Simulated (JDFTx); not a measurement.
Band-structure run of TlCl

TlCl (Pm-3m, 2 atoms in the cell), computed with Kohn-Sham DFT of a periodic cell, LDA, SG15-PBE-1.2, no spin polarisation (JDFTx 1.7.0 (patched build)).

The structure derives from an entry of the Crystallography Open Database.

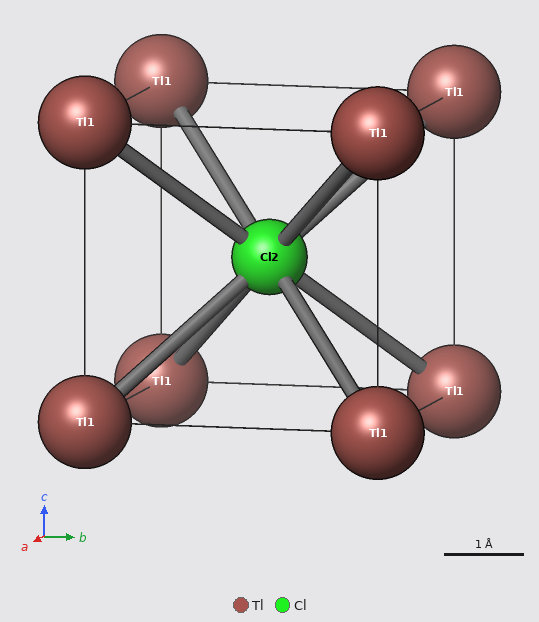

Fig. 1: The structure as given in the input (ball-and-stick view of the cell of the calculation, seen slightly off an axis; atoms are numbered from 1 in the order of the input).

**Input**
```
lattice \
    7.2452099618     0.0000000000     0.0000000000 \
    0.0000000000     7.2452099618     0.0000000000 \
    0.0000000000     0.0000000000     7.2452099618
coords-type Cartesian
ion Tl     0.0000000000     0.0000000000     0.0000000000 1
ion Cl     3.6226049809     3.6226049809     3.6226049809 1

ion-species pseudo/Tl.upf
ion-species pseudo/Cl.upf
elec-cutoff 40 320
elec-ex-corr lda-PW
elec-smearing Fermi 0.0018374661
elec-n-bands 16
electronic-minimize nIterations 30 energyDiffThreshold 1e-06
davidson-band-ratio 1.3
forces-output-coords Cartesian
include path.kpoints
symmetries none
fix-electron-density run.$VAR

dump-name bands.$VAR
dump End Ecomponents EigStats BandEigs Kpoints Forces
```

**File path.kpoints**
```
kpoint +0.0000000000 +0.0000000000 +0.0000000000 0.020000000000
kpoint +0.0000000000 +0.0833333333 +0.0000000000 0.020000000000
kpoint +0.0000000000 +0.1666666667 +0.0000000000 0.020000000000
kpoint +0.0000000000 +0.2500000000 +0.0000000000 0.020000000000
kpoint +0.0000000000 +0.3333333333 +0.0000000000 0.020000000000
kpoint +0.0000000000 +0.4166666667 +0.0000000000 0.020000000000
kpoint +0.0000000000 +0.5000000000 +0.0000000000 0.020000000000
kpoint +0.0833333333 +0.5000000000 +0.0000000000 0.020000000000
kpoint +0.1666666667 +0.5000000000 +0.0000000000 0.020000000000
kpoint +0.2500000000 +0.5000000000 +0.0000000000 0.020000000000
kpoint +0.3333333333 +0.5000000000 +0.0000000000 0.020000000000
kpoint +0.4166666667 +0.5000000000 +0.0000000000 0.020000000000
kpoint +0.5000000000 +0.5000000000 +0.0000000000 0.020000000000
kpoint +0.4444444444 +0.4444444444 +0.0000000000 0.020000000000
kpoint +0.3888888889 +0.3888888889 +0.0000000000 0.020000000000
kpoint +0.3333333333 +0.3333333333 +0.0000000000 0.020000000000
kpoint +0.2777777778 +0.2777777778 +0.0000000000 0.020000000000
kpoint +0.2222222222 +0.2222222222 +0.0000000000 0.020000000000
kpoint +0.1666666667 +0.1666666667 +0.0000000000 0.020000000000
kpoint +0.1111111111 +0.1111111111 +0.0000000000 0.020000000000
kpoint +0.0555555556 +0.0555555556 +0.0000000000 0.020000000000
kpoint +0.0000000000 +0.0000000000 +0.0000000000 0.020000000000
kpoint +0.0454545455 +0.0454545455 +0.0454545455 0.020000000000
kpoint +0.0909090909 +0.0909090909 +0.0909090909 0.020000000000
kpoint +0.1363636364 +0.1363636364 +0.1363636364 0.020000000000
kpoint +0.1818181818 +0.1818181818 +0.1818181818 0.020000000000
kpoint +0.2272727273 +0.2272727273 +0.2272727273 0.020000000000
kpoint +0.2727272727 +0.2727272727 +0.2727272727 0.020000000000
kpoint +0.3181818182 +0.3181818182 +0.3181818182 0.020000000000
kpoint +0.3636363636 +0.3636363636 +0.3636363636 0.020000000000
kpoint +0.4090909091 +0.4090909091 +0.4090909091 0.020000000000
kpoint +0.4545454545 +0.4545454545 +0.4545454545 0.020000000000
kpoint +0.5000000000 +0.5000000000 +0.5000000000 0.020000000000
kpoint +0.4500000000 +0.5000000000 +0.4500000000 0.020000000000
kpoint +0.4000000000 +0.5000000000 +0.4000000000 0.020000000000
kpoint +0.3500000000 +0.5000000000 +0.3500000000 0.020000000000
kpoint +0.3000000000 +0.5000000000 +0.3000000000 0.020000000000
kpoint +0.2500000000 +0.5000000000 +0.2500000000 0.020000000000
kpoint +0.2000000000 +0.5000000000 +0.2000000000 0.020000000000
kpoint +0.1500000000 +0.5000000000 +0.1500000000 0.020000000000
kpoint +0.1000000000 +0.5000000000 +0.1000000000 0.020000000000
kpoint +0.0500000000 +0.5000000000 +0.0500000000 0.020000000000
kpoint +0.0000000000 +0.5000000000 +0.0000000000 0.020000000000
kpoint +0.5000000000 +0.5000000000 +0.0000000000 0.020000000000
kpoint +0.5000000000 +0.5000000000 +0.0833333333 0.020000000000
kpoint +0.5000000000 +0.5000000000 +0.1666666667 0.020000000000
kpoint +0.5000000000 +0.5000000000 +0.2500000000 0.020000000000
kpoint +0.5000000000 +0.5000000000 +0.3333333333 0.020000000000
kpoint +0.5000000000 +0.5000000000 +0.4166666667 0.020000000000
kpoint +0.5000000000 +0.5000000000 +0.5000000000 0.020000000000
```

Run on 1 thread of Arm Neoverse V1, 24 GiB of memory available, shared host.

Launch command:
```bash
jdftx -c 1 -i bands.in -o bands.out
```

**The program's output**
```
*************** JDFTx 1.7.0 (patched build) ***************

Input parsed successfully to the following command list (including defaults):
[... the input with its defaults ...]

---------- Initializing the Grid ----------
R =
[      7.24521            0            0  ]
[            0      7.24521            0  ]
[            0            0      7.24521  ]
unit cell volume = 380.323
G =
[   0.867219          0          0  ]
[          0   0.867219          0  ]
[          0          0   0.867219  ]
Minimum fftbox size, Smin = [  60  60  60  ]
Chosen fftbox size, S = [  60  60  60  ]

---------- Initializing tighter grid for wavefunction operations ----------
R =
[      7.24521            0            0  ]
[            0      7.24521            0  ]
[            0            0      7.24521  ]
unit cell volume = 380.323
G =
[   0.867219          0          0  ]
[          0   0.867219          0  ]
[          0          0   0.867219  ]
Minimum fftbox size, Smin = [  44  44  44  ]
Chosen fftbox size, S = [  48  48  48  ]

---------- Exchange Correlation functional ----------
Initalized Slater LDA exchange.
Initalized Perdew-Wang LDA correlation.

---------- Setting up pseudopotentials ----------
Width of ionic core gaussian charges (only for fluid interactions / plotting) set to 0

Reading pseudopotential file 'pseudo/Tl.upf':
  'Tl' pseudopotential, 'PBE' functional
  WARNING: this pseudopotential is for another kind of functional than that of the calculation, 'lda-PW'.
  Generated using ONCVPSP code by D. R. Hamann
  13 valence electrons, 0 orbitals, 8 projectors, 602 radial grid points, with lMax = 3
  Core radius for overlap checks: 2.78 bohrs.

Reading pseudopotential file 'pseudo/Cl.upf':
  'Cl' pseudopotential, 'PBE' functional
  WARNING: this pseudopotential is for another kind of functional than that of the calculation, 'lda-PW'.
  Generated using ONCVPSP code by D. R. Hamann
  7 valence electrons, 0 orbitals, 4 projectors, 602 radial grid points, with lMax = 1
  Core radius for overlap checks: 2.06 bohrs.

Initialized 2 species with 2 total atoms.

Folded 50 k-points by 1x1x1 to 50 k-points.

---------- Setting up k-points, bands, fillings ----------
No reducable k-points.
Computing the number of bands and number of electrons
Calculating initial fillings.
nElectrons:  20.000000   nBands: 16   nStates: 50

----- Setting up reduced wavefunction bases (one per k-point) -----
average nbasis = 4602.040 , ideal nbasis = 4595.544

---------- Setting up ewald sum ----------
Optimum gaussian width for ewald sums = 2.575072 bohr.
Real space sum over 1331 unit cells with max indices [  5  5  5  ]
Reciprocal space sum over 2197 terms with max indices [  6  6  6  ]

---------- Allocating electronic variables ----------
Reading n from file 'run.n' ... done
Initializing wave functions:  (No orbitals for LCAO)  bandwidth-limited random numbers

----------- Band structure minimization -------------
Minimization will be done independently for each quantum number.

---- Minimization of quantum number:     0  [ +0.0000000 +0.0000000 +0.0000000 ]  0.040000000 ----
BandDavidson: Iter:   0  Eband: +0.349453731913277
BandDavidson: Iter:   1  Eband: +0.219014136566885  dEband: -1.304396e-01
BandDavidson: Iter:   2  Eband: +0.137876774471331  dEband: -8.113736e-02
BandDavidson: Iter:   3  Eband: +0.110854941609960  dEband: -2.702183e-02
[... 790 lines of inner loops ...]
BandDavidson: Iter:  10  Eband: +0.094812584768210  dEband: -1.433600e-06
BandDavidson: Iter:  11  Eband: +0.094812118211915  dEband: -4.665563e-07
BandDavidson: Converged (dEband<1.000000e-06)
	FillingsUpdate:  mu: +0.238678535  nElectrons: 20.000000

Dumping 'bands.eigStats' ...
	eMin: -0.295880 at state 0 ( [ +0.000000 +0.000000 +0.000000 ] spin 0 )
	HOMO: +0.208746 at state 42 ( [ +0.000000 +0.500000 +0.000000 ] spin 0 )
	mu  : +0.238679
	LUMO: +0.268427 at state 6 ( [ +0.000000 +0.500000 +0.000000 ] spin 0 )
	eMax: +0.706858 at state 6 ( [ +0.000000 +0.500000 +0.000000 ] spin 0 )
	HOMO-LUMO gap: +0.059681
	Optical gap  : +0.059681 at state 6 ( [ +0.000000 +0.500000 +0.000000 ] spin 0 )
Done!
```

**Key numbers**

| quantity | value |
| --- | --- |
| outcome | converged |
| space group (tolerance 0.01 Å) | Pm-3m (221) |
| electrons treated | 20 |
| gap on the band path | 1.62 eV |
| wall time | 69 s |
| peak memory | 0.11 GiB |

The settings depart from the standard set-up of this series, which can bear on the numbers. Notes on the run: WARNING: this pseudopotential is for another kind of functional than that of the calculation, 'lda-PW'. Points of doubt noted for this run: coarse mesh. Spin–orbit coupling is left out, which matters for Tl.
